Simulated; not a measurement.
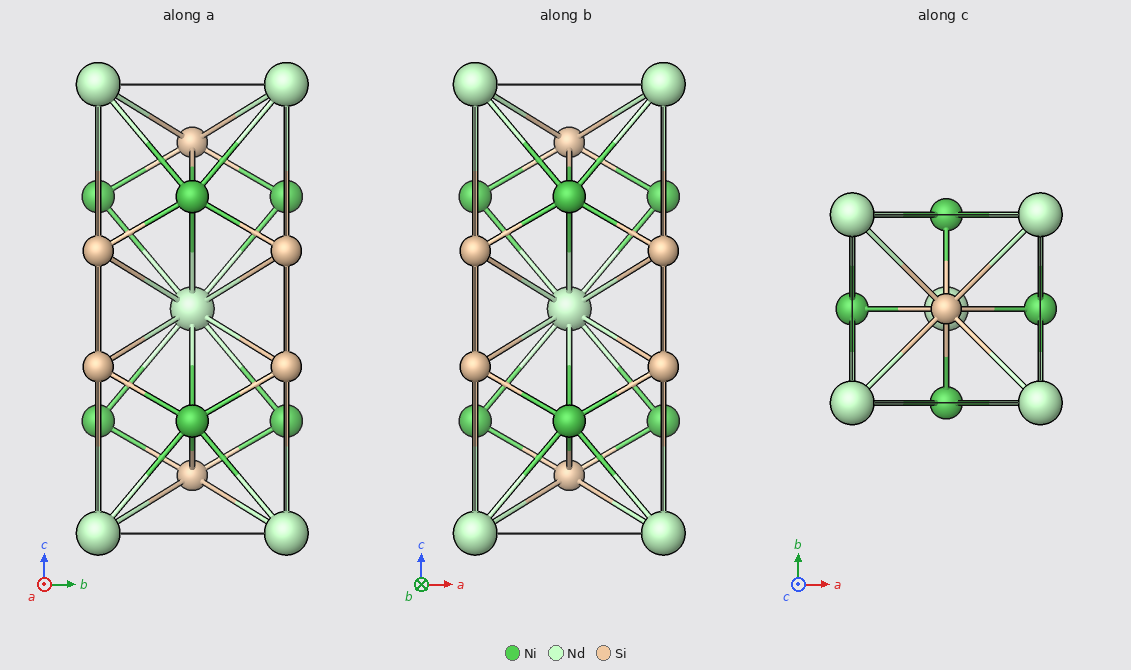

Ball-and-stick drawing of the structure, looking along the a axis, along the b axis and along the c axis. One conventional unit cell is framed, with atoms on its boundary repeated.

Edges and angles: a = 4.02 Å, b = 4.02 Å, c = 9.59 Å, α = 90.00°, β = 90.00°, γ = 90.00°.

The composition is NdSi2Ni2.

### Identify the Bravais lattice.

Body-centred tetragonal.

### Name the space group.

I4/mmm (No. 139), with Ni on 4d, Nd on 2a and Si on 4e.

### What structure family is shown?

ThCr₂Si₂ type.

### What does the coordination shell of Nd look like?

Ten Si and eight Ni (about 3.1 to 3.6 Å to Si, 3.1 Å to Ni).

### Is the bonded network molecular, chain-like, layered or three-dimensional?

The bonds build a three-dimensional framework.

The picture shows a structure as deposited in the Crystallography Open Database, scaled to 99.7 % of the listed volume; the geometry isn't optimised. A calculation with the program used it as input.

The run behind this (5 atoms in its input) took 99 s of wall time on one thread (processor not recorded). The program was a development build.
